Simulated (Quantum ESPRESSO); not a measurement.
Electronic-structure run of SiO$_{2}$ (part 2 of 2)

Continued. System: SiO$_{2}$ (R32, 9 atoms in the cell). Method: Kohn-Sham DFT of a periodic cell, LDA, GBRV 1.5 LDA, no spin polarisation (Quantum ESPRESSO 7.5); cutoff 612.26 eV, 5×5×5 k-mesh, fermi-dirac of 0.05 eV. The structure derives from a Materials Project entry.

Geometry of the input (Å; fractional positions):
```
3.9756  2.2953  2.6165
-3.9756  2.2953  2.6165
0.0000  -4.5906  2.6165
Si 0.2843  0.5000  0.7157
Si 0.5000  0.7157  0.2843
Si 0.7157  0.2843  0.5000
O  0.3335  0.6665  0.0000
O  0.6665  0.0000  0.3335
O  -0.0000  0.3335  0.6665
O  0.6905  0.5000  0.3095
O  0.5000  0.3095  0.6905
O  0.3095  0.6905  0.5000
```

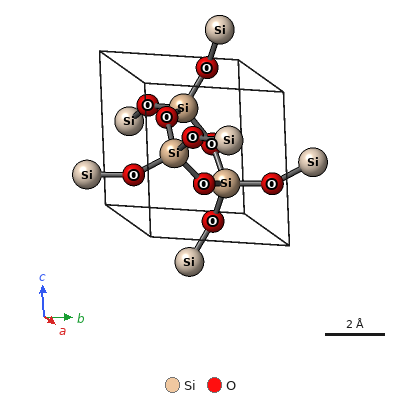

Figure 1. The structure (ball-and-stick view of the cell of the calculation, seen slightly off an axis; neighbours outside the cell are drawn fainter).

### Log, continued
```
     total energy              =    -223.60493115 Ry
     estimated scf accuracy    <       0.00041283 Ry

     iteration #  6     ecut=    45.00 Ry     beta= 0.50
     Davidson diagonalization with overlap
     ethr =  8.60E-07,  avg # of iterations =  4.5

     total energy              =    -223.60505413 Ry
     estimated scf accuracy    <       0.00002664 Ry

     iteration #  7     ecut=    45.00 Ry     beta= 0.50
     Davidson diagonalization with overlap
     ethr =  5.55E-08,  avg # of iterations =  2.8

     total energy              =    -223.60505912 Ry
     estimated scf accuracy    <       0.00000304 Ry

     iteration #  8     ecut=    45.00 Ry     beta= 0.50
     Davidson diagonalization with overlap
     ethr =  6.34E-09,  avg # of iterations =  2.0

     total energy              =    -223.60505971 Ry
     estimated scf accuracy    <       0.00000010 Ry

     iteration #  9     ecut=    45.00 Ry     beta= 0.50
     Davidson diagonalization with overlap
     ethr =  2.14E-10,  avg # of iterations =  3.3

     total energy              =    -223.60505975 Ry
     estimated scf accuracy    <       0.00000004 Ry

     iteration # 10     ecut=    45.00 Ry     beta= 0.50
     Davidson diagonalization with overlap
     ethr =  7.51E-11,  avg # of iterations =  2.0

     total energy              =    -223.60505975 Ry
     estimated scf accuracy    <          2.7E-09 Ry

     iteration # 11     ecut=    45.00 Ry     beta= 0.50
     Davidson diagonalization with overlap
     ethr =  5.68E-12,  avg # of iterations =  2.7

     End of self-consistent calculation

          k = 0.0000 0.0000 0.0000 (  4895 PWs)   bands (ev):

   -19.1038 -17.4862 -17.4862 -17.0406 -16.8733 -16.8733  -8.3112  -8.3112
    -5.6859  -4.9788  -4.9788  -4.5819  -3.7248  -2.6283  -2.6283  -1.8517
    -1.7831  -1.7831  -1.7112  -0.8338  -0.8338  -0.3708  -0.3708  -0.0252
     5.5530   9.0487   9.1333   9.3123   9.3123  10.0474  10.0474  10.9045
    10.9046

          k = 0.0000-0.1230 0.1079 (  4932 PWs)   bands (ev):

   -19.0349 -17.7847 -17.2956 -17.0224 -16.9178 -16.8279  -8.6345  -7.7904
    -5.6797  -5.0928  -4.9292  -4.6442  -3.7049  -2.6818  -2.5350  -2.0437
    -1.7893  -1.7689  -1.6555  -0.8840  -0.8203  -0.6130  -0.2243  -0.1037
     5.9200   8.6990   9.0851   9.4379   9.5693   9.9951  10.3405  10.8217
    10.9034

          k = 0.0000-0.2459 0.2157 (  4930 PWs)   bands (ev):

   -18.8861 -18.0736 -17.2258 -16.9789 -16.9274 -16.8239  -8.7791  -7.2397
    -5.7303  -5.2260  -4.9101  -4.7638  -3.6778  -2.7375  -2.4265  -2.3154
    -1.7334  -1.7040  -1.6282  -1.0176  -0.8639  -0.7918  -0.2809  -0.0718
     6.8084   7.9874   8.7402   9.4716  10.0528  10.2627  10.7875  10.8842
    11.0095

          k =-0.1065-0.0615 0.2157 (  4945 PWs)   bands (ev):

   -18.9390 -18.0033 -17.2118 -16.9730 -16.9710 -16.8012  -8.8085  -7.3417
    -5.7996  -5.0856  -4.8511  -4.8001  -3.6985  -2.6774  -2.4481  -2.2322
    -1.8044  -1.7509  -1.5975  -0.9443  -0.8360  -0.7593  -0.2929  -0.0819
     6.3546   8.5608   9.0549   9.3929   9.7461  10.1576  10.4147  10.7557
    10.9586

          k =-0.1065-0.1844 0.3236 (  4941 PWs)   bands (ev):

   -18.7931 -18.1673 -17.2892 -16.9877 -16.8946 -16.8110  -8.7213  -6.9969
    -5.9298  -5.2024  -4.9445  -4.7909  -3.6816  -2.7447  -2.4942  -2.2958
    -1.8038  -1.7217  -1.4647  -1.0504  -0.9461  -0.7737  -0.4147  -0.0696
     7.2292   7.9771   8.7978   9.3993   9.8706  10.3512  10.6590  11.0372
    11.1650

          k =-0.1065 0.3074-0.1079 (  4938 PWs)   bands (ev):

   -18.8507 -18.0069 -17.4032 -16.9999 -16.8594 -16.8337  -8.4919  -7.3908
    -5.6585  -5.3382  -5.0595  -4.6636  -3.6685  -2.7943  -2.4378  -2.3616
    -1.8035  -1.6862  -1.5106  -0.9987  -0.8902  -0.7121  -0.4044  -0.1225
     6.9279   8.2551   8.7980   9.4511   9.7982  10.1561  10.7059  11.0406
    11.1834

          k =-0.1065 0.1844-0.0000 (  4924 PWs)   bands (ev):

   -18.9938 -17.6910 -17.5085 -17.0160 -16.8556 -16.8525  -8.2717  -8.0101
    -5.5736  -5.2083  -5.0710  -4.5840  -3.6843  -2.7213  -2.5603  -2.1228
    -1.8052  -1.6825  -1.6506  -0.8798  -0.8598  -0.4901  -0.4315  -0.1130
     6.1552   8.7024   9.0125   9.4936   9.6286   9.8323  10.5963  10.7937
    10.9848

          k =-0.2130-0.1230 0.4315 (  4927 PWs)   bands (ev):

   -18.6606 -18.2189 -17.4567 -16.9936 -16.8517 -16.8154  -8.4167  -6.9196
    -6.0791  -5.3073  -5.0315  -4.7416  -3.6760  -2.8587  -2.5328  -2.2832
    -1.8381  -1.7619  -1.2716  -1.0877  -0.9829  -0.8054  -0.4936  -0.1280
     7.9542   8.0310   8.5800   9.2886   9.6364  10.2100  10.8972  11.2892
    11.3745

          k =-0.2130 0.3689-0.0000 (  4926 PWs)   bands (ev):

   -18.7218 -18.0760 -17.5422 -16.9970 -16.8371 -16.8293  -8.2064  -7.3170
    -5.7981  -5.3941  -5.1240  -4.6633  -3.6632  -2.8922  -2.4753  -2.3544
    -1.8326  -1.7459  -1.3518  -1.0156  -0.9485  -0.7625  -0.4671  -0.1698
     7.4416   8.5850   8.6529   9.1923   9.5915  10.1395  11.0469  11.2065
    11.4632

          k =-0.0000-0.0000 0.3236 (  4904 PWs)   bands (ev):

   -18.8183 -18.1838 -17.1998 -17.0229 -16.9161 -16.7789  -8.8422  -6.9311
    -6.0372  -5.0817  -4.9324  -4.7889  -3.7215  -2.6420  -2.5850  -2.2846
    -1.7648  -1.6796  -1.4957  -1.0489  -0.8797  -0.7683  -0.4837  -0.0036
     6.8457   8.5099   8.9063   9.4134   9.7419  10.0180  10.4908  11.0133
    11.0993

          k =-0.0000-0.1230 0.4315 (  4931 PWs)   bands (ev):

   -18.6864 -18.2486 -17.3703 -17.0081 -16.8710 -16.7898  -8.5645  -6.8415
    -6.1206  -5.2812  -4.9686  -4.7501  -3.7193  -2.7933  -2.5581  -2.3026
    -1.7886  -1.7208  -1.2877  -1.0775  -0.9840  -0.7080  -0.6142  -0.0688
     7.7126   8.0278   8.7652   9.3845   9.6844  10.0849  10.5761  11.1738
    11.1960

          k =-0.0000 0.3689-0.0000 (  4935 PWs)   bands (ev):

   -18.7946 -17.9746 -17.5465 -17.0022 -16.8541 -16.8154  -8.2005  -7.5144
    -5.6394  -5.4234  -5.1343  -4.6314  -3.6769  -2.8221  -2.4490  -2.3955
    -1.8634  -1.6540  -1.4263  -0.9779  -0.9318  -0.6185  -0.5614  -0.1893
     7.1122   8.5405   8.8663   9.5461   9.6836   9.8773  10.6321  11.0421
    11.5098

          k =-0.0000 0.2459 0.1079 (  4924 PWs)   bands (ev):

   -18.9235 -17.8343 -17.4843 -16.9969 -16.8828 -16.8200  -8.3952  -7.6739
    -5.6261  -5.2566  -5.0574  -4.6364  -3.6692  -2.7234  -2.5244  -2.1955
    -1.8857  -1.6581  -1.5921  -0.9119  -0.8618  -0.6651  -0.3293  -0.2447
     6.4772   8.6621   9.2698   9.3974   9.5735   9.9604  10.5001  10.8359
    11.1228

          k =-0.1065-0.0615 0.5393 (  4932 PWs)   bands (ev):

   -18.5555 -18.2546 -17.5726 -16.9975 -16.8560 -16.7941  -8.1489  -7.0013
    -6.1261  -5.3963  -5.0420  -4.7158  -3.7132  -2.8757  -2.5385  -2.3098
    -1.8656  -1.7261  -1.1843  -1.0394  -0.9976  -0.8312  -0.6059  -0.2173
     8.1163   8.4865   8.6132   9.3278   9.6183   9.9389  10.6461  11.4208
    11.4857

          k =-0.1065 0.4304 0.1079 (  4922 PWs)   bands (ev):

   -18.6441 -18.0737 -17.6651 -16.9880 -16.8485 -16.8145  -8.0346  -7.2584
    -5.9354  -5.4017  -5.1091  -4.6955  -3.6600  -2.8623  -2.4596  -2.3706
    -1.9616  -1.6301  -1.3090  -1.0074  -0.9479  -0.8439  -0.5146  -0.3576
     7.6777   8.6246   8.9605   9.3433   9.7177  10.0786  10.7054  11.2386
    11.5235

          k =-0.1065 0.3074 0.2157 (  4928 PWs)   bands (ev):

   -18.7678 -18.0791 -17.4635 -16.9770 -16.8712 -16.8219  -8.4733  -7.1330
    -5.8766  -5.2923  -4.9828  -4.7748  -3.6474  -2.7650  -2.4334  -2.3396
    -1.9461  -1.6159  -1.4832  -1.0039  -0.8920  -0.8422  -0.4190  -0.2673
     7.2693   8.2108   9.0954   9.3619   9.9601  10.2509  10.5380  11.0766
    11.3213

          k = 0.3195 0.1844-0.3236 (  4921 PWs)   bands (ev):

   -18.6102 -18.1675 -17.6024 -16.9784 -16.8427 -16.8286  -8.2450  -6.8630
    -6.1891  -5.3492  -4.9545  -4.8315  -3.6414  -2.8182  -2.4666  -2.3305
    -2.0231  -1.5915  -1.2846  -1.0611  -0.9687  -0.8907  -0.5347  -0.3642
     7.9727   8.2046   8.8943   9.6537   9.7271  10.2771  10.6709  11.1577
    11.6059

          k =-0.0000-0.0000 0.6472 (  4909 PWs)   bands (ev):

   -18.3285 -18.2957 -17.8203 -16.9873 -16.8499 -16.8011  -7.5655  -7.2692
    -6.2149  -5.4927  -5.0579  -4.7209  -3.7020  -2.8782  -2.5018  -2.3482
    -2.0192  -1.5713  -1.0530  -0.9887  -0.9864  -0.9705  -0.7707  -0.4724
     8.4420   8.7301   8.9570   9.6435   9.7395   9.8864  10.2143  11.5759
    11.6958

          k =-0.0000 0.4918 0.2157 (  4908 PWs)   bands (ev):

   -18.4528 -18.1047 -17.8847 -16.9798 -16.8399 -16.8204  -7.7820  -6.9537
    -6.3363  -5.4803  -4.9722  -4.7995  -3.6517  -2.8465  -2.4346  -2.3970
    -2.1102  -1.3809  -1.2524  -0.9966  -0.9726  -0.9217  -0.7387  -0.6016
     8.2203   8.6903   9.2890   9.4334   9.9570  10.1629  10.4298  11.0679
    11.7772

     the Fermi energy is     4.3070 ev

!    total energy              =    -223.60505975 Ry
     estimated scf accuracy    <          7.4E-10 Ry
     smearing contrib. (-TS)   =      -0.00000000 Ry
     internal energy E=F+TS    =    -223.60505975 Ry

     The total energy is F=E-TS. E is the sum of the following terms:
     one-electron contribution =    -170.62270984 Ry
     hartree contribution      =     106.65317032 Ry
     xc contribution           =     -57.19992460 Ry
     ewald contribution        =    -102.43559563 Ry

     convergence has been achieved in  11 iterations

     Forces acting on atoms (cartesian axes, Ry/au):

     atom    1 type  1   force =     0.00299921    0.00519478   -0.00000000
     atom    2 type  1   force =     0.00299921   -0.00519478    0.00000000
     atom    3 type  1   force =    -0.00599842   -0.00000000    0.00000000
     atom    4 type  2   force =     0.00175932   -0.00000000   -0.00000000
     atom    5 type  2   force =    -0.00087966   -0.00152361    0.00000000
     atom    6 type  2   force =    -0.00087966    0.00152361   -0.00000000
     atom    7 type  2   force =    -0.00082261   -0.00142480    0.00000000
     atom    8 type  2   force =    -0.00082261    0.00142480   -0.00000000
     atom    9 type  2   force =     0.00164522    0.00000000    0.00000000

     Total force =     0.011196     Total SCF correction =     0.000053

     Computing stress (Cartesian axis) and pressure

          total   stress  (Ry/bohr**3)                   (kbar)     P=      -12.08
  -0.00008298   0.00000000   0.00000000          -12.21        0.00        0.00
  -0.00000000  -0.00008298   0.00000000           -0.00      -12.21        0.00
  -0.00000000   0.00000000  -0.00008030           -0.00        0.00      -11.81

=------------------------------------------------------------------------------=
   JOB DONE.
=------------------------------------------------------------------------------=
```

### File pp_density.out
```
This program is part of the open-source Quantum ESPRESSO suite
     for quantum simulation of materials; please cite
         "P. Giannozzi et al., J. Phys.:Condens. Matter 21 395502 (2009);
         "P. Giannozzi et al., J. Phys.:Condens. Matter 29 465901 (2017);
         "P. Giannozzi et al., J. Chem. Phys. 152 154105 (2020);
          URL
     in publications or presentations arising from this work. More details at

     ./tmp/pwscf.save/

     IMPORTANT: XC functional enforced from input :
     Exchange-correlation= PZ
                           (   1   1   0   0   0   0   0)
     Any further DFT definition will be discarded
     Please, verify this is what you really want

     G-vector sticks info
     --------------------
     sticks:   dense  smooth     PW     G-vecs:    dense   smooth      PW
     Sum        2835    1417    411               111479    39387    6131

     Using Slab Decomposition

     Check: negative core charge=   -0.000001

     Calling punch_plot, plot_num =   0
     Writing data to file  density.dat
     Reading data from file  density.dat

     Writing data to be plotted to file density.cube
     Plot Type: 3D                     Output format: Gaussian cube

=------------------------------------------------------------------------------=
   JOB DONE.
=------------------------------------------------------------------------------=
```

### Summary

| quantity | value |
| --- | --- |
| outcome | converged |
| space group (tolerance 0.01 Å) | R32 (155) |
| electrons treated | 48 |
| free energy | −3042.3018 eV |
| Fermi energy of the self-consistent step | 4.307 eV |
| gap on the k-point mesh | 5.56 eV |
| gap on the band path | 5.56 eV |
| pressure | −1.21 GPa |
| largest force (length of the vector) | 0.154 eV/Å |
| hardware | 2 threads of Arm Neoverse V1, 24 GiB of memory available, shared host |
| wall time | 3.4 min (CPU time 6.7 min) |
| peak memory | 0.58 GiB |

### Notes

Further notes kept with the run: eigenvalues not converged.
